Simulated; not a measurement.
# Band-structure calculation, with input and output: TiO$_{2}$

System: TiO$_{2}$ (Pbcn, 12 atoms in the cell).
Method: DFT, r2SCAN, plane waves, PAW, no spin polarisation.

The structure derives from a Materials Project entry. The geometry comes from this level: r2SCAN.

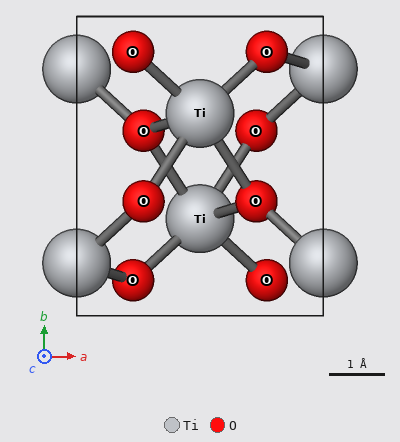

*The structure (ball-and-stick view of the cell of the calculation, along the c axis). An atom can appear more than once, as a periodic image.*

## The input
```yaml
crystal:
  lattice:
    - [4.5455839068, 0.0, 0.0]
    - [0.0, 5.5133371794, 0.0]
    - [0.0, 0.0, 4.8935949524]
  atoms:
    - { symbol: Ti, position: [0.5, 0.6758058729, 0.75] }
    - { symbol: Ti, position: [0.0, 0.8241941271, 0.25] }
    - { symbol: Ti, position: [0.5, 0.3241941271, 0.25] }
    - { symbol: Ti, position: [0.0, 0.1758058729, 0.75] }
    - { symbol: O, position: [0.7288854363, 0.618156108, 0.0808267092] }
    - { symbol: O, position: [0.2288854363, 0.881843892, 0.9191732908] }
    - { symbol: O, position: [0.7711145637, 0.881843892, 0.5808267092] }
    - { symbol: O, position: [0.2711145637, 0.618156108, 0.4191732908] }
    - { symbol: O, position: [0.7288854363, 0.381843892, 0.5808267092] }
    - { symbol: O, position: [0.2288854363, 0.118156108, 0.4191732908] }
    - { symbol: O, position: [0.7711145637, 0.118156108, 0.0808267092] }
    - { symbol: O, position: [0.2711145637, 0.381843892, 0.9191732908] }
kpoints:
  mp_grid: { grid: [6, 6, 6] }
  band_path:
    path:
      - [0.0, 0.0, 0.0]
      - [0.5, 0.0, 0.0]
      - [0.5, 0.5, 0.0]
      - [0.0, 0.5, 0.0]
      - [0.0, 0.0, 0.5]
      - [0.5, 0.0, 0.5]
      - [0.5, 0.5, 0.5]
      - [0.0, 0.5, 0.5]
      - [0.0, 0.05, 0.0]
    npoints: 1
hamiltonian:
  xc: r2scan
scf:
  occupations: { method: fixed }
  n_extra_bands: 7
output:
  forces: true
  stress: true
  eigenvalues: true
  write_density: true
  write_potential: true
  elf: true
  volumetric_format: npy
```

Run on 1 × NVIDIA H100 80GB HBM3, 2 threads of AMD EPYC (Zen 3), 1656 GiB of memory available, shared host.

## Log
```
scf.n_extra_bands = 7 over 48 filled bands (N_el = 96.0): the run solves 55 bands
Engine: dft, x86_64-unknown-linux-gnu
Pseudopotentials: kind: paw
Pseudopotential: Ti, paw, valence charge 12, recommended cutoff 500 eV (meta_gga), Ti.paw
Pseudopotential: O, paw, valence charge 6, recommended cutoff 500 eV (meta_gga), O.paw
Functional definition: r2SCAN
  parameter k0 = 0.174
  parameter k1 = 0.065
  parameter a1 = 4.9479
  exchange = r2scan_x(k0 = k0, k1 = k1, a1 = a1)
  correlation = r2scan_c
Crystal: 12 atoms, lattice volume = 122.640 Å³
Basis set: ecut = 500 eV, 3109 PW (Γ), exchange–correlation on 144×180×144 points (64 copies of the dense FFT grid, shifted against one another)
Bands: 55, of which v1, the nominal top of the filled ones, is band 48 counted from 1 (47 counted from 0)
Symmetry: 8 space group operations
Space group: Pbcn (ITA 60), of the structure as read, at distance tolerance 5.0e-5 Å
k-points: 64 of 216
Non-local potential: Ti, projectors of the file, l = 0: 3, l = 1: 2, l = 2: 3, l = 3: 1
Non-local potential: O, projectors of the file, l = 0: 2, l = 1: 2, l = 2: 1
PAW form: soft (Blöchl's): semilocal exchange-correlation on the pseudo side does not see the compensation charge
PAW frozen core: Ti, regenerated for the run's functional (the file was generated under x = pbe(κ = 0.804, μ = 0.2195149727645171), c = pbe(β = 0.06672455060314922))
PAW frozen core: O, regenerated for the run's functional (the file was generated under x = pbe(κ = 0.804, μ = 0.2195149727645171), c = pbe(β = 0.06672455060314922))
PAW one-centre angular grid: Ti, 590 points (default); XC on 160 Gauss nodes
PAW one-centre angular grid: O, 302 points (default); XC on 160 Gauss nodes
Initial density: superposition of atomic densities (neutral atoms: chi_scale 0, normalization atom), corrected by the library's trained network
Initial wavefunctions: pseudopotential atomic-orbital guess
Functional: x = r2scan, c = r2scan; τ floored in thin density (d = 2e-4 eV/Å³)
SCF iter   1: F=—  HF=-14585.199785 eV  |F-HF|=—  |Δ(HF+E_count)|=         —  Δρ=2.79e-2  dr2=1.11e0  dr2_τ=7.82e-1  ethr=1.77e-3  ⟨swp⟩=4.2  Hψ=11834  notcnv=0  defer=204
preconditioner: auto → Resta (q_TF=auto, 2.619 Å⁻¹)  ε∞=7.7  [insulator: Δε(μ)=3.522 eV  Ē_g=10.325 eV  n_scr=34 (ndim 8)  ℏωp=26.8 eV  f_vac=0.015  ε∞_Penn≈7.7]
SCF iter   2: F=—  HF=-14585.245995 eV  |F-HF|=—  |Δ(HF+E_count)|=   4.62e-2  Δρ=1.26e-2  dr2=9.37e-2  dr2_τ=5.78e-2  ethr=1.16e-3  ⟨swp⟩=3.0  Hψ=7555  notcnv=0  defer=64
SCF iter   3: F=—  HF=-14585.235425 eV  |F-HF|=—  |Δ(HF+E_count)|=   1.06e-2  Δρ=4.27e-3  dr2=1.25e-2  dr2_τ=1.15e-3  ethr=9.76e-5  ⟨swp⟩=2.0  Hψ=5668  notcnv=0  defer=284
SCF iter   4: F=—  HF=-14585.235596 eV  |F-HF|=—  |Δ(HF+E_count)|=   1.71e-4  Δρ=1.18e-3  dr2=8.81e-4  dr2_τ=2.04e-4  ethr=1.30e-5  ⟨swp⟩=2.0  Hψ=5132  notcnv=0  defer=308
SCF iter   5: F=—  HF=-14585.235088 eV  |F-HF|=—  |Δ(HF+E_count)|=   5.08e-4  Δρ=1.82e-4  dr2=4.42e-5  dr2_τ=2.87e-6  ethr=9.17e-7  ⟨swp⟩=2.0  Hψ=5150  notcnv=0  defer=310
SCF iter   6: F=—  HF=-14585.235708 eV  |F-HF|=—  |Δ(HF+E_count)|=   6.21e-4  Δρ=4.73e-5  dr2=3.69e-6  dr2_τ=1.78e-7  ethr=4.60e-8  ⟨swp⟩=2.0  Hψ=6595  notcnv=0  defer=64
SCF iter   7: F=—  HF=-14585.235708 eV  |F-HF|=—  |Δ(HF+E_count)|=   2.33e-8  Δρ=1.73e-5  dr2=4.35e-7  dr2_τ=2.06e-8  ethr=3.84e-9  ⟨swp⟩=2.0  Hψ=4979  notcnv=0  defer=64
SCF iter   8: F=-14585.235708 eV  HF=-14585.235708 eV  |F-HF|=8.56e-9  |Δ(HF+E_count)|=   1.79e-8  Δρ=3.37e-6  dr2=1.42e-8  dr2_τ=5.13e-10  ethr=1.04e-10  ⟨swp⟩=14.8  Hψ=25157  notcnv=0
SCF 1 converged in 8 iterations: F = -14585.235708 eV  dr2 = 1.42e-8
  greatest PAW one-centre occupation: 1.000 electrons in one spin orbital (limit 2), on the Ti atom at site 0 (counted from 0), in its partial waves of l = 0
```

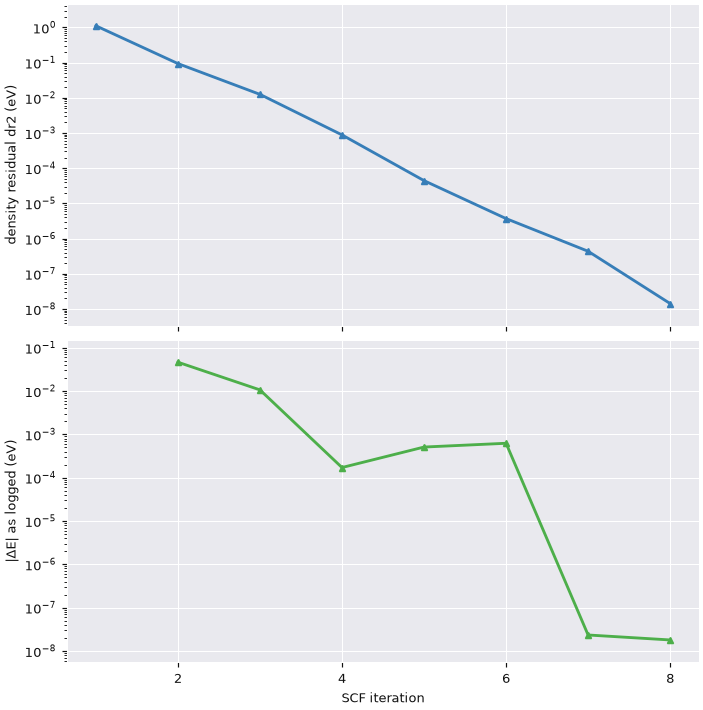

*Convergence of the self-consistent field: density residual dr2 and size of the energy change against the SCF iteration.*

The residual falls at every step.

```
NSCF: frozen V_eff on 9 k-points
SCF converged after 8 iterations
Free energy (F): -14585.235708 eV
Harris-Foulkes:  -14585.235708 eV  (|F-HF|=8.56e-9)
Internal energy: -14585.235708 eV  (E = F + TS)
E sigma→0 (E₀):  -14585.235708 eV
Fermi energy:    8.682083 eV
--- Per-component energies (eV) ---
  E_band       = -847.706860
  E_kinetic    = 2503.434344
  E_local      = -5958.874684  (includes V_loc(G=0)·N_el)
  E_nonlocal   = 384.794032
  E_hartree    = 2257.669497
  E_xc         = -965.969742
  E_vxc        = -1386.615725  (∫ρ·V_xc dr)
  E_paw        = -5495.398942  (= ΣΔE_a)
  E_vpaw       = -996.935193  (= ΣTr[D̂ρ^β])
  E_aug_tail   = 0.008533  (compensation charges beyond the density's cutoff)
  E_vtau       = 91.143315  (kinetic-family band-sum trace: ∫τ·v_τ [+ j·A + Jᵃ·Aᵃ] dr)
  E_ewald      = -7309.629391
  E_core_change = -1.269356  (= ΣΔE_core)
  E_smearing   = -0.000000  (= −TS)
  E_closure    = 0.000000  (closes the sum)
  Σ components = -14585.235708   (vs F -14585.235708, Δ=0.00e0)
--- Forces (eV/Å), atoms counted from 1 ---
  atom   1  Ti    -0.00000000    -0.00106963    -0.00000000
  atom   2  Ti     0.00000000     0.00106963     0.00000000
  atom   3  Ti     0.00000000     0.00106963     0.00000000
  atom   4  Ti    -0.00000000    -0.00106963    -0.00000000
  atom   5  O     -0.00018265     0.00029876     0.00067607
  atom   6  O     -0.00018265    -0.00029876    -0.00067607
  atom   7  O      0.00018265    -0.00029876     0.00067607
  atom   8  O      0.00018265     0.00029876    -0.00067607
  atom   9  O     -0.00018265    -0.00029876     0.00067607
  atom  10  O     -0.00018265     0.00029876    -0.00067607
  atom  11  O      0.00018265     0.00029876     0.00067607
  atom  12  O      0.00018265    -0.00029876    -0.00067607
  max |Σ_I F_I| component: 1.52e-18 eV/Å
--- Stress (GPa, compression-positive) ---
        0.002529       0.000000       0.000000
        0.000000       0.009956       0.000000
        0.000000       0.000000       0.011146
  P = ⅓ Tr σ = 0.0079 GPa (0.079 kbar)
--- Band table (eV; the first three rows and the last of 64) ---
  k-point 0: bands = ["-49.9231", "-49.8997", "-49.8938", "-49.8873", "-25.3086", "-25.2286", "-25.2071", "-25.1287", "-25.1261", "-25.1183", "-25.0938", "-25.0750", "-25.0227", "-25.0145", "-24.9925", "-24.9893", "-10.1550", "-8.9550", "-8.7999", "-8.5866", "-8.5782", "-8.5237", "-8.3389", "-8.2370", "3.5790", "3.7271", "4.1599", "4.1992", "4.6411", "4.7020", "4.8365", "5.1835", "5.4659", "5.5666", "6.1405", "6.1677", "6.3102", "6.4271", "6.4307", "6.8917", "7.0413", "7.1163", "7.7605", "8.1278", "8.1745", "8.2428", "8.6563", "8.6821", "11.7640", "11.7778", "11.9086", "11.9524", "11.9622", "12.3932", "12.6928"]
  k-point 1: bands = ["-49.9207", "-49.8993", "-49.8942", "-49.8897", "-25.2902", "-25.2452", "-25.1953", "-25.1865", "-25.0967", "-25.0934", "-25.0746", "-25.0691", "-25.0288", "-25.0243", "-25.0066", "-24.9968", "-10.0556", "-8.9557", "-8.8347", "-8.7078", "-8.4722", "-8.4616", "-8.4246", "-8.2725", "3.6853", "3.9675", "4.1611", "4.1717", "4.2179", "4.7442", "4.9639", "5.1096", "5.4572", "5.5553", "6.0270", "6.2870", "6.3391", "6.5698", "6.6434", "6.6508", "7.0029", "7.4695", "7.6157", "7.8373", "8.0100", "8.3156", "8.5458", "8.6418", "11.8507", "11.8789", "11.9019", "11.9501", "12.0964", "12.3309", "12.7203"]
  k-point 2: bands = ["-49.9141", "-49.8982", "-49.8963", "-49.8953", "-25.2652", "-25.2401", "-25.2360", "-25.1656", "-25.1034", "-25.0638", "-25.0617", "-25.0600", "-25.0393", "-25.0358", "-25.0342", "-25.0076", "-9.7811", "-9.0674", "-8.8757", "-8.8109", "-8.5371", "-8.3899", "-8.3755", "-8.3671", "3.8144", "3.8431", "4.2267", "4.2739", "4.5477", "4.6330", "4.8837", "5.0537", "5.3635", "5.7115", "5.9532", "6.0822", "6.4207", "6.5904", "6.7796", "6.7921", "6.8858", "7.2002", "7.5201", "7.8023", "7.9196", "8.3688", "8.4328", "8.5113", "11.7953", "11.8256", "12.0327", "12.0704", "12.4293", "12.5092", "12.6653"]
  k-point 63: bands = ["-49.9009", "-49.9009", "-49.9009", "-49.9009", "-25.2594", "-25.2594", "-25.2594", "-25.2594", "-25.0527", "-25.0527", "-25.0527", "-25.0527", "-25.0179", "-25.0179", "-25.0179", "-25.0179", "-9.0795", "-9.0795", "-9.0795", "-9.0795", "-8.4880", "-8.4880", "-8.4880", "-8.4880", "4.1415", "4.1415", "4.1415", "4.1415", "4.7049", "4.7049", "4.7049", "4.7049", "5.8823", "5.8823", "5.8823", "5.8823", "6.8501", "6.8501", "6.8501", "6.8501", "7.3918", "7.3918", "7.3918", "7.3918", "7.8644", "7.8644", "7.8644", "7.8644", "12.1104", "12.1104", "12.1104", "12.1104", "12.5845", "12.5845", "12.5845"]
```

## File rho_z.tsv
```
# z_ang	rho[e/angstrom^3]
# format = dft-planar-average/11
# lattice	4.545583907	0.000000000	0.000000000
# lattice	0.000000000	5.513337179	0.000000000
# lattice	0.000000000	0.000000000	4.893594952
# sites	12
# site	22	2.272791953	3.725945645	3.670196214
# site	22	0.000000000	4.544060124	1.223398738
# site	22	2.272791953	1.787391534	1.223398738
# site	22	0.000000000	0.969277055	3.670196214
# site	8	3.313209909	3.408103053	0.395533176
# site	8	1.040417956	4.861902716	4.498061776
# site	8	3.505165951	4.861902716	2.842330652
# site	8	1.232373998	3.408103053	2.051264300
# site	8	3.313209909	2.105234126	2.842330652
# site	8	1.040417956	0.651434463	2.051264300
# site	8	3.505165951	0.651434463	0.395533176
# site	8	1.232373998	2.105234126	4.498061776
0.000000	6.784236e-1
0.135933	6.908905e-1
0.271866	7.137536e-1
0.407800	7.233852e-1
0.543733	7.237948e-1
0.679666	7.428048e-1
0.815599	7.984398e-1
0.951532	8.788085e-1
1.087466	9.473040e-1
1.223399	9.732299e-1
1.359332	9.473040e-1
1.495265	8.788085e-1
1.631198	7.984398e-1
1.767132	7.428048e-1
1.903065	7.237948e-1
2.038998	7.233852e-1
2.174931	7.137536e-1
2.310864	6.908905e-1
2.446797	6.784236e-1
2.582731	6.908905e-1
2.718664	7.137536e-1
2.854597	7.233852e-1
2.990530	7.237948e-1
3.126463	7.428048e-1
3.262397	7.984398e-1
3.398330	8.788085e-1
3.534263	9.473040e-1
3.670196	9.732299e-1
3.806129	9.473040e-1
3.942063	8.788085e-1
4.077996	7.984398e-1
4.213929	7.428048e-1
4.349862	7.237948e-1
4.485795	7.233852e-1
4.621729	7.137536e-1
4.757662	6.908905e-1
```

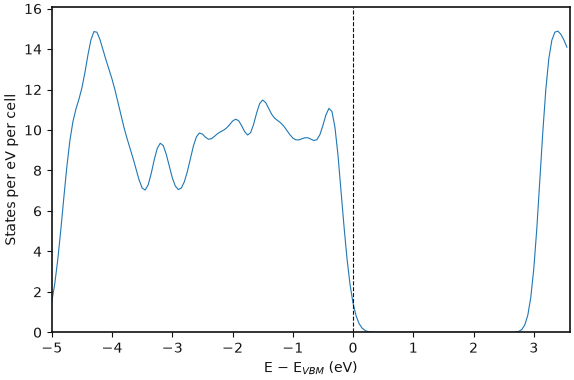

*Density of states (the curve is built from the levels of the k mesh with Gaussians 0.3 eV wide, which also blur the band edges), with energies from the valence-band top.*

There is a gap of 3.05 eV on the k-point mesh. Small ripples come from the finite k-point mesh.

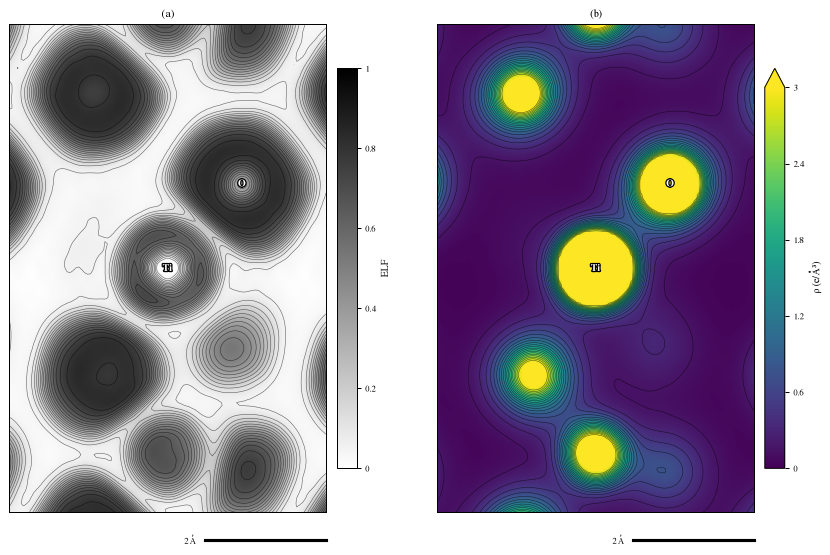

*(a) electron localisation function; (b) valence electron density on the (011) plane of the conventional cell.*

Ti–O (1.87 Å): ρ is about 0.89 e/Å³ halfway; the ELF is about 0.25 at the midpoint. Away from the nuclei the density in this plane falls to 0.03 e/Å³ at its lowest. The strong features right at Ti lie inside the PAW spheres (semicore, d or f shells) and say nothing about bonding. Core electrons are frozen (PAW), so the fields are smoothed inside the atomic spheres.

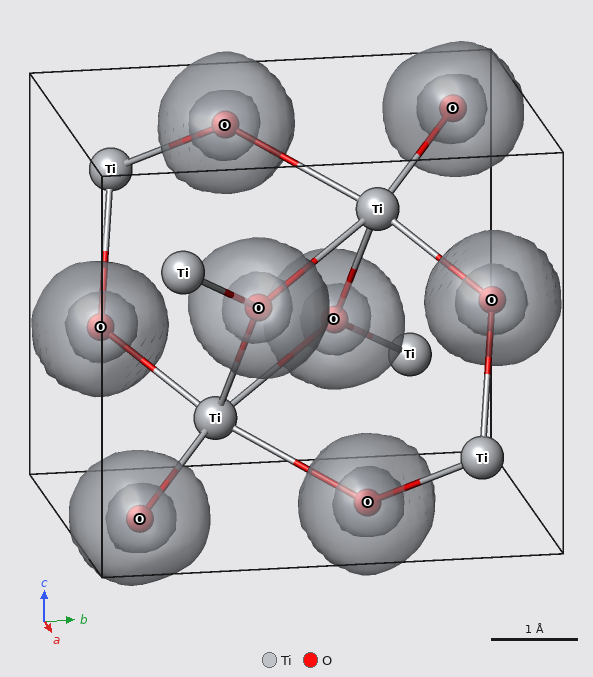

*Isosurface of the ELF at 0.75 (grey), seen slightly off an axis. Core shells and regions of very low density are left out. Sticks mark near contacts. The outline is the cell set on symmetry axes.*

Profiles from the grid: Ti–O (1.87 Å): the ELF is about 0.25 at the midpoint. Ti–O (1.95 Å): the ELF is about 0.20 at the midpoint.

## Summary

```csv
quantity,value
outcome,converged
space group (tolerance 0.01 Å),Pbcn (60)
electrons treated,96
free energy,−14585.2357 eV
Fermi energy,8.682 eV
gap on the k-point mesh,3.05 eV
pressure,0.01 GPa
largest force (length of the vector),0.001 eV/Å
wall time,9.9 s (CPU time 7.2 s)
peak memory,1.4 GiB
```
